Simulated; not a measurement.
Structure data:

```
Fe Pt
1.0
     3.87684    0.00000    0.00000
     0.00000    3.87684    0.00000
     0.00000    0.00000    3.87684
Fe Pt
1 3
Direct
  0.00000 0.00000 0.00000
  0.00000 0.50000 0.50000
  0.50000 0.00000 0.50000
  0.50000 0.50000 0.00000
```

**Say what kind of structure these coordinates give.**

The material is FePt3. The symmetry is that of Pm-3m (No. 221), on a primitive cubic lattice. It belongs to the family called Cu₃Au (L1₂) type. The cell comprises 1 formula unit: 1 Fe, 3 Pt. Fe is coordinated by twelve Pt in a cuboctahedral arrangement at 2.74 Å. Pt is surrounded by eight Pt and four Fe in a cuboctahedral arrangement (2.74 Å to Pt, 2.74 Å to Fe). The bonds build a three-dimensional framework.

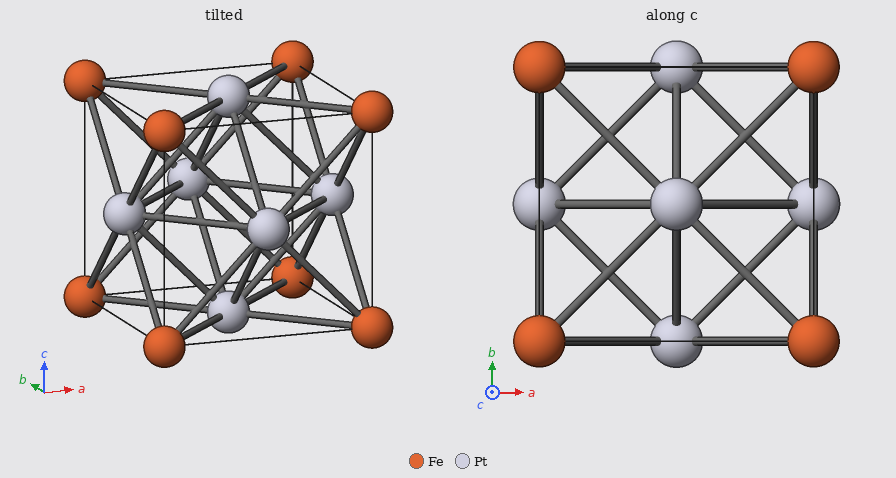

Crystal structure, ball-and-stick style, seen slightly off an axis and along the c axis. The frame is the conventional unit cell; atoms at its boundary are shown with their periodic copies.

Starting structure: a structure as deposited in the Crystallography Open Database. Earlier steps of the study, as a rule a relaxation of our own, may have changed the cell and positions, so they can lie some per cent off the listed ones. It went into a calculation with the program.

At this level of theory the run's own cell isn't at rest (compressed, at 7 GPa), so its distances can differ from those at equilibrium, the more so the softer the solid.

Time and hardware: the PBE single point behind this (4 atoms in its input) took 2.6 s on 4 threads of Arm Neoverse V2, with a peak memory of 0.42 GiB. The command was `dft run input.yaml --threads 4 --pin off --max-ram 7168MiB --backend cpu --events-out ev --progress --plain --runs-dir out`. The host was shared, so the time is rough. The program was a development build.
